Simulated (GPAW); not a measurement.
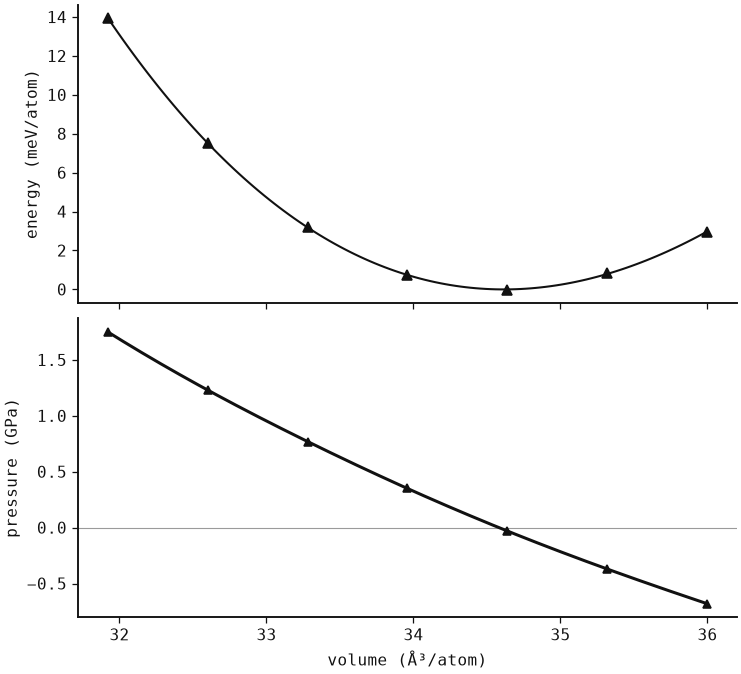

Plotted: energy and pressure against volume for K₂S, space group Fm-3m (No. 225).

Cell as given: a = 5.242 Å, b = 5.242 Å, c = 5.242 Å, α = 60.00°, β = 60.00°, γ = 60.00°; 3 atoms.

Method: PAW DFT in plane waves, on a grid or in atomic orbitals, no spin polarisation; energies at scaled volumes of the given cell, shape and fractions fixed, counted from the fit's minimum, third-order Birch-Murnaghan fit (GPAW 26.7.0). Level: PBE.

k mesh 6×6×6; occupations Fermi–Dirac; smearing width 0.05 eV; potentials GPAW PAW data sets (gpaw data 1.2.1); wave cutoff 600 eV; program settings basis pw.

How stiff is the solid, and where is its volume at rest?

A third-order Birch–Murnaghan fit gives V0 = 34.62 Å³/atom, B0 = 18.5 GPa and B′ = 4.2.

Read off the course of the pressure.

It falls from 1.75 GPa at volume 31.92 Å³/atom to −0.68 GPa at 36.00 Å³/atom, and changes sign near 34.58 Å³/atom.

Cost: the PBE equation of state behind this (3 atoms in its input) took 3 min (wall time) on one thread of AMD EPYC 7R43 (Zen 3). The host was shared with other jobs, which can slow a run.
